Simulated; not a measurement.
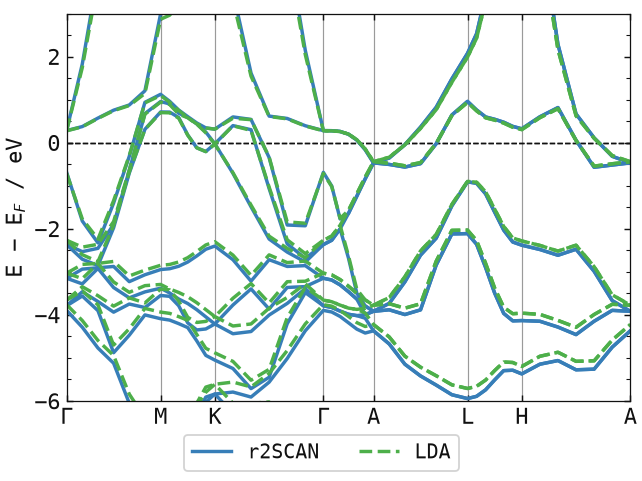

Band structures of hcp Ir, space group P6_3/mmc (No. 194), 2 atoms in the cell (a = 2.751 Å, c = 4.462 Å (hexagonal axes)), by two methods on the same cell. Each is counted from its own Fermi level.

Q: How do the methods compare?

A: Both give a metal. Levels within 1 eV of the Fermi level in either run differ by 0.02 eV on average and by 0.06 eV at most (between A and L). Filled levels 1 to 5 eV under it lie 0.12 eV higher on average in LDA than in r2SCAN.

Settings. r2SCAN: all-electron LAPW, no spin polarisation, no spin-orbit coupling, 11×11×6 k mesh, Fermi-Dirac smearing of 0.05 eV. LDA: all-electron LAPW, no spin polarisation, no spin-orbit coupling, 11×11×6 k mesh, Fermi-Dirac smearing of 0.05 eV.

The cell is at −9 GPa in r2SCAN and −18 GPa in LDA. Spin-orbit coupling is left out, which matters for Ir. This isn't the form of Ir at room conditions, which is fcc.

Wall-clock times with 2 atoms in the input: LDA band structure, 36 s on one thread of Arm Neoverse V1; r2SCAN band structure, 73 s on one thread of Arm Neoverse N1. The times give a sense of scale, and aren't a controlled comparison. The hosts were shared, and the program was a development build.
